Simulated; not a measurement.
# CuCl: clusters, part 3 of 4

Aim: for CuCl, find what cutting a small cluster costs and what it does to the gap; the parent structure is relaxed first.

DFT PBE, scalar-relativistic, plane waves, PAW.

**4. Changing settings: symmetry.detect false, chi_scale 0.1**

The input, input.yaml:

```yaml
crystal:
  lattice:
    - [3.8207749183, 0.0, 0.0]
    - [-1.9103874592, 3.3088881414, 0.0]
    - [0.0, 0.0, 6.3127246954]
  atoms:
    - { symbol: Cu, position: [0.3333333333, 0.6666666667, 0.007590038] }
    - { symbol: Cu, position: [0.6666666667, 0.3333333333, 0.507590038] }
    - { symbol: Cl, position: [0.3333333333, 0.6666666667, 0.377409962] }
    - { symbol: Cl, position: [0.6666666667, 0.3333333333, 0.877409962] }
  symmetry: { detect: false }
basis:
  ecutwfc: 420
kpoints:
  mp_grid: { grid: [12, 12, 6] }
hamiltonian:
  xc: pbe
scf:
  occupations: { method: gaussian, width: 0.02 }
  initial_density: { chi_scale: 0.1 }
output:
  forces: true
  eigenvalues: true
  stress: true
```

Launch:

```console
$ dft run input.yaml --threads 4 --pin off --max-ram 11264MiB --backend cpu --events-out ev --progress --plain --runs-dir out
```

Standard output, shortened:

```text
Warning: RAYON_NUM_THREADS=4 ignored (pool sized by the plan → 4); use --threads N
[...]
Pseudopotentials: kind: paw
Pseudopotential: Cu, paw, valence charge 19, recommended cutoff 420 eV (normal), Cu.paw
Pseudopotential: Cl, paw, valence charge 7, recommended cutoff 420 eV (normal), Cl.paw
Functional definition: PBE
[...]
Crystal: 4 atoms, lattice volume = 79.809 Å³
[...]
--- Forces (eV/Å), atoms counted from 1 ---
  atom   1  Cu    -0.00000000    -0.00000003     0.00278327
  atom   2  Cu    -0.00000001     0.00000001     0.00278102
  atom   3  Cl    -0.00000001     0.00000000    -0.00279255
  atom   4  Cl    -0.00000000    -0.00000001    -0.00278100
[...]
--- Stress (GPa, compression-positive) ---
        0.002978       0.000000       0.000000
        0.000000       0.002978       0.000000
        0.000000       0.000000       0.035791
  P = ⅓ Tr σ = 0.0139 GPa (0.139 kbar)
--- Band table (eV; the first three rows and the last of 436) ---
[...]
```

Run time: 25 s. Hardware: 4 threads of Intel Xeon Platinum 8488C (Sapphire Rapids), shared host; peak memory 1 GiB.

| run | ending | energy change | pressure (GPa) | gap (eV) | force (eV/Å) | cycles | time |
| --- | --- | --- | --- | --- | --- | --- | --- |
| step 3 | converged | 0 | 0.0 | 0.56 | 0.00 | - | 28 s |
| variant | converged | 0.0 meV/atom | 0.0 | 0.56 | 0.00 | 11 | 25 s |

The changed use of symmetry and start doesn't alter the result here (within 0.5 meV/atom).

**5. The cluster of 8 host atoms, cut as a sphere about atom Cu**

The cluster is cut from the relaxed crystal and set in a periodic box with vacuum round it. Its excess energy counts from the bulk, -3852.7141 eV an atom.

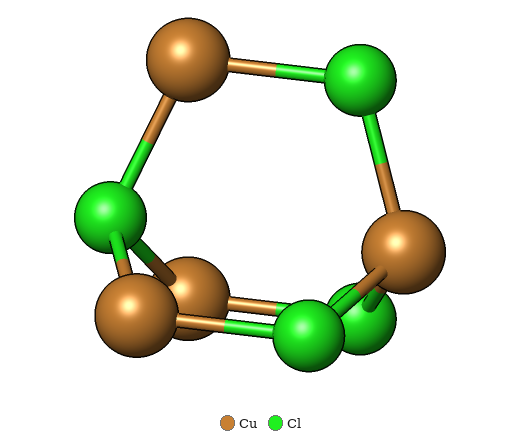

The starting cell, seen from a chosen angle (copper orange, chlorine green). The box is not drawn.

**6. The relaxation run**

The input, input.yaml:

```yaml
crystal:
  lattice:
    - [12.3, 0.0, 0.0]
    - [0.0, 12.1, 0.0]
    - [0.0, 0.0, 13.1]
  atoms:
    - { symbol: Cu, position: [0.5, 0.4544230284, 0.6518379133], spin: 0.4 }
    - { symbol: Cu, position: [0.3446839464, 0.3632690851, 0.4108942226], spin: 0.4 }
    - { symbol: Cu, position: [0.6553160536, 0.3632690851, 0.4108942226], spin: 0.4 }
    - { symbol: Cu, position: [0.5, 0.6367309149, 0.4108942226], spin: 0.4 }
    - { symbol: Cl, position: [0.5, 0.4544230284, 0.3481620867], spin: 0.4 }
    - { symbol: Cl, position: [0.3446839464, 0.3632690851, 0.5891057774], spin: 0.4 }
    - { symbol: Cl, position: [0.6553160536, 0.3632690851, 0.5891057774], spin: 0.4 }
    - { symbol: Cl, position: [0.5, 0.6367309149, 0.5891057774], spin: 0.4 }
basis:
  ecutwfc: 420
kpoints:
  mp_grid: { grid: [1, 1, 1] }
hamiltonian:
  xc: pbe
scf:
  occupations: { method: gaussian, width: 0.05 }
output:
  forces: true
  eigenvalues: true
  populations: true
  write_density: true
  write_potential: true
  elf: true
  volumetric_format: npy
magnetization:
  spin_polarized: true
relax:
  adjacent_minimum: "off"
  f_tol: 0.03
  max_steps: 40
```

Launch:

```console
$ dft run input.yaml --threads 4 --pin off --max-ram 11264MiB --backend cpu --events-out ev --progress --plain --runs-dir out
```

Standard output, shortened:

```text
Warning: RAYON_NUM_THREADS=4 ignored (pool sized by the plan → 4); use --threads N
[...]
[... 4 set-up lines as earlier in the session ...]
[...]
Crystal: 8 atoms, lattice volume = 1949.673 Å³
Basis set: ecut = 420 eV, 38111 PW (Γ), exchange–correlation on 180×162×180 points (8 copies of the dense FFT grid, shifted against one another)
[...]
WARN: the starting moments were not kept: the SCF closed with an absolute magnetisation of 2.3e-4 μB, where they sum to 3.2 μB in size (8 sites). That is at most 0.1 of that sum. Measured as dr2_m measures the in/out step, that magnetisation stands 3.8e-9 eV from none, at or under the [...]
relax step   2: F+E_penalty+E_count = -30818.59124930 eV  Δ(F+E_penalty+E_count) = -9.933e-1 eV  max|allowed force component| = 1.080e0 eV/Å  Δτ_max = 0.1959 Å  (9 SCF iters, dr2 threshold 1.00e-4 eV, accepted)
[...]
spin=Collinear: Resta preconditioning applied to the charge; magnetization (m = ρ↑ − ρ↓) channel mixes plain (no charge-response kernel on spin).
[...]
SCF iter   5: F=—  HF=-30819.479943 eV  |F-HF|=—  |Δ(HF+E_count)|=   8.20e-4  Δρ=1.83e-4 (↑1.47e-4 ↓1.83e-4)  dr2=1.23e-3  dr2_m=5.11e-5  M=0.000 μB ∫|m|=0.009 μB  β_m=0.45  ethr=1.24e-6  ⟨swp⟩=2.0  Hψ=214  notcnv=0  defer=14
```

(Part 3 of 4 ends here.)
